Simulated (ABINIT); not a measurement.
Ge: optical-spectrum calculation (part 2 of 2)

Ge (2 atoms in the cell); Kohn-Sham DFT of a periodic cell, PBEsol, PseudoDojo NC SR PBEsol v0.4.1 standard, no spin polarisation (ABINIT 10.8.3); cutoff 952.4 eV, 12×12×12 k-mesh, fermi-dirac of 0.05 eV. The structure derives from a Materials Project entry.

Geometry of the input (Å; fractional positions):
```
-2.5745  2.5745  1.3974
2.5745  -2.5745  1.3974
2.5745  2.5745  -1.3974
Ge 0.5000  0.5000  0.0000
Ge 0.2500  0.7500  0.5000
```

Output, continued
```
--- !ResultsGS
iteration_state: {dtset: 1, }
comment   : Summary of ground state results
lattice_vectors:
- [ -4.8650805,   4.8650805,   2.6407272, ]
- [  4.8650805,  -4.8650805,   2.6407272, ]
- [  4.8650805,   4.8650805,  -2.6407272, ]
lattice_lengths: [   7.36963,    7.36963,    7.36963, ]
lattice_angles: [ 97.377,  97.377, 138.005, ] # degrees, (23, 13, 12)
lattice_volume:   2.5001357E+02
convergence: {deltae:  2.558E-12, res2:  1.474E-14, residm:  4.729E-04, diffor: null, }
etotal    :  -1.78390458E+02
entropy   :   0.00000000E+00
fermie    :   2.02526069E-01
cartesian_stress_tensor: # hartree/bohr^3
- [  1.16476105E-04,   0.00000000E+00,   0.00000000E+00, ]
- [  0.00000000E+00,   1.16476105E-04,   0.00000000E+00, ]
- [  0.00000000E+00,   0.00000000E+00,   8.19631229E-05, ]
pressure_GPa:  -3.0884E+00
xred      :
- [  5.0000E-01,   5.0000E-01,  -1.5649E-18, Ge]
- [  2.5000E-01,   7.5000E-01,   5.0000E-01, Ge]
cartesian_forces: # hartree/bohr
- [  1.07828124E-28,   4.98603732E-29,  -1.53845263E-29, ]
- [ -1.07828124E-28,  -4.98603732E-29,   1.53845263E-29, ]
force_length_stats: {min:   1.19790003E-28, max:   1.19790003E-28, mean:   1.19790003E-28, }
...

 Integrated electronic density in atomic spheres:
 ------------------------------------------------
 Atom  Sphere_radius  Integrated_density
    1        2.00000         11.48669693
    2        2.00000         11.48669693
================================================================================

 ----iterations are completed or convergence reached----

 Mean square residual over all n,k,spin=   42.745E-08; max=  47.290E-05
 reduced coordinates (array xred) for    2 atoms
       0.500000000000      0.500000000000     -0.000000000000
       0.250000000000      0.750000000000      0.500000000000
 rms dE/dt=  5.2159E-28; max dE/dt=  8.0779E-28; dE/dt below (all hartree)
    1       0.000000000000     -0.000000000000     -0.000000000000
    2      -0.000000000000      0.000000000000      0.000000000000

 cartesian coordinates (angstrom) at end:
    1     -0.00000000000000    -0.00000000000000     1.39741264237381
    2      2.57448971711560     0.00000000000000     0.69870632118690

 cartesian forces (hartree/bohr) at end:
    1      0.00000000000000     0.00000000000000    -0.00000000000000
    2     -0.00000000000000    -0.00000000000000     0.00000000000000
 frms,max,avg= 6.9160790E-29 1.0782812E-28   0.000E+00  0.000E+00  0.000E+00 h/b

 cartesian forces (eV/Angstrom) at end:
    1      0.00000000000000     0.00000000000000    -0.00000000000000
    2     -0.00000000000000    -0.00000000000000     0.00000000000000
 frms,max,avg= 3.5563908E-27 5.5447451E-27   0.000E+00  0.000E+00  0.000E+00 e/A
 length scales=  7.369630667700  7.369630667700  7.369630667700 bohr
              =  3.899840599473  3.899840599473  3.899840599473 angstroms
 Fermi (or HOMO) energy (hartree) =   0.20253   Average Vxc (hartree)=  -0.42686
 Eigenvalues (hartree) for nkpt= 163  k points:
 kpt#   1, nband= 18, wtk=  0.00058, kpt=  0.0000  0.0000  0.0000 (reduced coord)
  -0.70732   -0.70563   -0.70463   -0.70445   -0.70063   -0.70063   -0.70041   -0.70041
  -0.69822   -0.69567   -0.28672    0.05288    0.11671    0.11671    0.32147    0.48176
   0.48176    0.50208
      occupation numbers for kpt#   1
   2.00000    2.00000    2.00000    2.00000    2.00000    2.00000    2.00000    2.00000
   2.00000    2.00000    2.00000    2.00000    2.00000    2.00000    0.00000    0.00000
   0.00000    0.00000
 prteigrs : prtvol=0 or 1, do not print more k-points.

--- !EnergyTerms
iteration_state     : {dtset: 1, }
comment             : Components of total free energy in Hartree
kinetic             :  1.34048712269224E+02
hartree             :  4.50450363846327E+01
xc                  : -4.31907461848205E+01
Ewald energy        : -1.12041434552019E+02
psp_core            :  6.91394769301522E+00
local_psp           : -1.14739346330821E+02
non_local_psp       : -9.44263921071679E+01
internal            : -1.78390222827956E+02
'-kT*entropy'       : -2.35392510334383E-04
total_energy        : -1.78390458220466E+02
total_energy_eV     : -4.85425166123464E+03
band_energy         : -1.40055868671638E+01
...

 Cartesian components of stress tensor (hartree/bohr^3)
  sigma(1 1)=  1.16476105E-04  sigma(3 2)=  0.00000000E+00
  sigma(2 2)=  1.16476105E-04  sigma(3 1)=  0.00000000E+00
  sigma(3 3)=  8.19631229E-05  sigma(2 1)=  0.00000000E+00

-Cartesian components of stress tensor (GPa)         [Pressure= -3.0884E+00 GPa]
- sigma(1 1)=  3.42684532E+00  sigma(3 2)=  0.00000000E+00
- sigma(2 2)=  3.42684532E+00  sigma(3 1)=  0.00000000E+00
- sigma(3 3)=  2.41143833E+00  sigma(2 1)=  0.00000000E+00

================================================================================
== DATASET  2 ==================================================================

--- !DatasetInfo
iteration_state: {dtset: 2, }
dimensions: {natom: 2, nkpt: 163, mband: 24, nsppol: 1, nspinor: 1, nspden: 1, mpw: 2504, }
cutoff_energies: {ecut:  35.0, pawecutdg:  -1.0, }
electrons: {nelect:   2.80000000E+01, charge:   0.00000000E+00, occopt:   3.00000000E+00, tsmear:   1.83746611E-03, }
meta: {optdriver: 0, ionmov: 0, optcell: 0, iscf: -3, paral_kgb: 0, }
...

 mkfilename : getden/=0, take file _DEN from output of DATASET   1.

 Real(R)+Recip(G) space primitive vectors, cartesian coordinates (Bohr,Bohr^-1):
 R(1)= -4.8650805  4.8650805  2.6407272  G(1)=  0.0000000  0.1027732  0.1893418
 R(2)=  4.8650805 -4.8650805  2.6407272  G(2)=  0.1027732  0.0000000  0.1893418
 R(3)=  4.8650805  4.8650805 -2.6407272  G(3)=  0.1027732  0.1027732  0.0000000
 Unit cell volume ucvol=  2.5001357E+02 bohr^3
 Angles (23,13,12)=  9.73769836E+01  9.73769836E+01  1.38005201E+02 degrees

 getcut: wavevector=  0.0000  0.0000  0.0000  ngfft=  40  40  40
         ecut(hartree)=     35.000   => boxcut(ratio)=   2.03889
--------------------------------------------------------------------------------

================================================================================

--- !BeginCycle
iteration_state: {dtset: 2, }
solver: {iscf: -3, nstep: 120, nline: 4, wfoptalg: 0, }
tolerances: {tolwfr: 1.00E-12, }
...

     iter   Etot(hartree)      deltaE(h)  residm     vres2
 Non-SCF case, kpt    1 (  0.00000  0.00000  0.00000), residuals and eigenvalues=
  5.22E-13  8.00E-13  9.47E-13  5.55E-13  7.59E-13  2.87E-13  3.68E-13  7.75E-13
  9.65E-13  5.90E-13  9.31E-13  8.87E-13  4.06E-13  7.24E-13  5.03E-13  2.06E-13
  3.90E-13  6.79E-13  5.25E-13  5.35E-13  3.77E-12  8.55E-07  1.26E-05  1.93E-04
 -7.0732E-01 -7.0563E-01 -7.0463E-01 -7.0445E-01 -7.0063E-01 -7.0063E-01
 -7.0041E-01 -7.0041E-01 -6.9822E-01 -6.9567E-01 -2.8672E-01  5.2881E-02
  1.1671E-01  1.1671E-01  3.2147E-01  4.8176E-01  4.8176E-01  5.0189E-01
  5.0958E-01  6.2502E-01  6.6071E-01  7.0471E-01  7.4172E-01  7.4492E-01
 prteigrs : prtvol=0 or 1, do not print more k-points.

--- !ResultsGS
iteration_state: {dtset: 2, }
comment   : Summary of ground state results
lattice_vectors:
- [ -4.8650805,   4.8650805,   2.6407272, ]
- [  4.8650805,  -4.8650805,   2.6407272, ]
- [  4.8650805,   4.8650805,  -2.6407272, ]
lattice_lengths: [   7.36963,    7.36963,    7.36963, ]
lattice_angles: [ 97.377,  97.377, 138.005, ] # degrees, (23, 13, 12)
lattice_volume:   2.5001357E+02
convergence: {deltae:  0.000E+00, res2:  0.000E+00, residm:  9.996E-13, diffor:  0.000E+00, }
etotal    :  -1.78390458E+02
entropy   :   0.00000000E+00
fermie    :   2.02526065E-01
cartesian_stress_tensor: null
pressure_GPa: null
xred      :
- [  5.0000E-01,   5.0000E-01,  -1.5649E-18, Ge]
- [  2.5000E-01,   7.5000E-01,   5.0000E-01, Ge]
cartesian_forces: null
force_length_stats: {min: null, max: null, mean: null, }
...

 Integrated electronic density in atomic spheres:
 ------------------------------------------------
 Atom  Sphere_radius  Integrated_density
    1        2.00000         11.48669694
    2        2.00000         11.48669694
================================================================================

 ----iterations are completed or convergence reached----

 Mean square residual over all n,k,spin=   48.270E-14; max=  99.960E-14
 reduced coordinates (array xred) for    2 atoms
       0.500000000000      0.500000000000     -0.000000000000
       0.250000000000      0.750000000000      0.500000000000

 cartesian coordinates (angstrom) at end:
    1     -0.00000000000000    -0.00000000000000     1.39741264237381
    2      2.57448971711560     0.00000000000000     0.69870632118690
 length scales=  7.369630667700  7.369630667700  7.369630667700 bohr
              =  3.899840599473  3.899840599473  3.899840599473 angstroms
 Eigenvalues (hartree) for nkpt= 163  k points:
 kpt#   1, nband= 24, wtk=  0.00058, kpt=  0.0000  0.0000  0.0000 (reduced coord)
  -0.70732   -0.70563   -0.70463   -0.70445   -0.70063   -0.70063   -0.70041   -0.70041
  -0.69822   -0.69567   -0.28672    0.05288    0.11671    0.11671    0.32147    0.48176
   0.48176    0.50189    0.50958    0.62502    0.66071    0.70471    0.74172    0.74492
      occupation numbers for kpt#   1
   2.00000    2.00000    2.00000    2.00000    2.00000    2.00000    2.00000    2.00000
   2.00000    2.00000    2.00000    2.00000    2.00000    2.00000    0.00000    0.00000
   0.00000    0.00000    0.00000    0.00000    0.00000    0.00000    0.00000    0.00000
 prteigrs : prtvol=0 or 1, do not print more k-points.

--- !EnergyTerms
iteration_state     : {dtset: 2, }
comment             : Components of total free energy in Hartree
kinetic             :  1.34048712393637E+02
hartree             :  4.50450363846327E+01
xc                  : -4.31907461848205E+01
Ewald energy        : -1.12041434552019E+02
psp_core            :  6.91394769301522E+00
local_psp           : -1.14739346330821E+02
non_local_psp       : -9.44263921629291E+01
internal            : -1.78390222759304E+02
'-kT*entropy'       : -2.35392509920249E-04
total_energy        : -1.78390458151814E+02
...

--- !EnergyTermsDC
iteration_state     : {dtset: 2, }
comment             : '"Double-counting" decomposition of free energy'
band_energy         : -1.40055869466346E+01
Ewald energy        : -1.12041434552019E+02
psp_core            :  6.91394769301522E+00
xc_dc               : -5.92571490223136E+01
internal            : -1.78390222827952E+02
'-kT*entropy'       : -2.35392509920249E-04
total_energy_dc     : -1.78390458220462E+02
...

================================================================================
== DATASET  3 ==================================================================

--- !DatasetInfo
iteration_state: {dtset: 3, }
dimensions: {natom: 2, nkpt: 163, mband: 20, nsppol: 1, nspinor: 1, nspden: 1, mpw: 2504, }
cutoff_energies: {ecut:  35.0, pawecutdg:  -1.0, }
electrons: {nelect:   2.80000000E+01, charge:   0.00000000E+00, occopt:   3.00000000E+00, tsmear:   1.83746611E-03, }
meta: {optdriver: 8, wfk_task: 7, }
...

 mkfilename : getwfk/=0, take file _WFK from output of DATASET   2.

--------------------------------------------------------------------------------

 Computation of velocity matrix elements (DDK)

 Parameters extracted from the Abinit header:
    ecut:     35.0
    nkpt:    1728
    mband:   24
    nsppol:  1
    nspinor: 1
    useylm:  0
    inclvkb: 2
    bmin: 1, bmax: 24
    Computing diagonal and off-diagonal matrix elements
    Between band index bmin: 1, bmax: 24

== END DATASET(S) ==============================================================
================================================================================

 -outvars: echo values of variables after computation  --------
            acell      7.3696306677E+00  7.3696306677E+00  7.3696306677E+00 Bohr
           etotal1    -1.7839045822E+02
           etotal2    -1.7839045822E+02
           etotal3     0.0000000000E+00
            fcart1     1.0782812416E-28  4.9860373202E-29 -1.5384526256E-29
                      -1.0782812416E-28 -4.9860373202E-29  1.5384526256E-29
            fcart3     0.0000000000E+00  0.0000000000E+00  0.0000000000E+00
                       0.0000000000E+00  0.0000000000E+00  0.0000000000E+00
            rprim     -6.6015255020E-01  6.6015255020E-01  3.5832557940E-01
                       6.6015255020E-01 -6.6015255020E-01  3.5832557940E-01
                       6.6015255020E-01  6.6015255020E-01 -3.5832557940E-01
           strten1     1.1647610487E-04  1.1647610487E-04  8.1963122855E-05
                       0.0000000000E+00  0.0000000000E+00  0.0000000000E+00
           strten3     0.0000000000E+00  0.0000000000E+00  0.0000000000E+00
                       0.0000000000E+00  0.0000000000E+00  0.0000000000E+00
           xangst     -4.0288503446E-18 -4.0288503446E-18  1.3974126424E+00
                       2.5744897171E+00  0.0000000000E+00  6.9870632119E-01
             xred      5.0000000000E-01  5.0000000000E-01 -1.5649121913E-18
                       2.5000000000E-01  7.5000000000E-01  5.0000000000E-01
 Calculation completed.
```

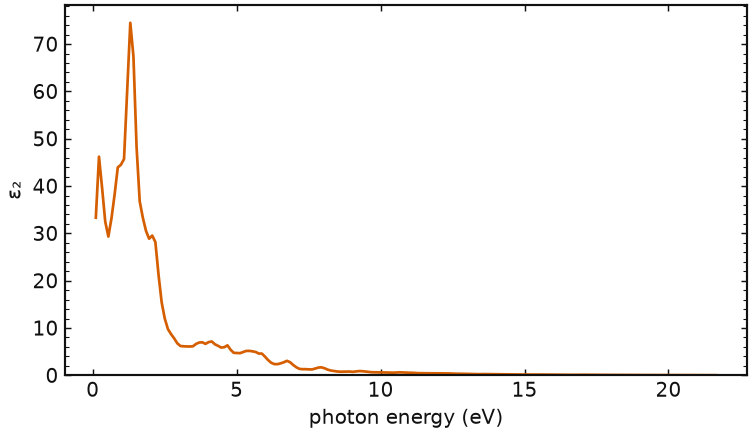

Imaginary part of the dielectric function (first component that the program prints). The highest peak, 74.5, lies at 1.31 eV.

Summary

```csv
quantity,value
outcome,converged
space group (tolerance 0.01 Å),I4₁/amd (141)
electrons treated,28
free energy,−4854.2517 eV
Fermi energy,5.511 eV
gap on the k-point mesh,none (metallic)
pressure,−3.09 GPa
largest force (length of the vector),under 0.001 eV/Å
```

Notes

Points of doubt noted for this run: no intraband term.

Hardware used: one thread of Arm Neoverse V1. The host was shared with other jobs.
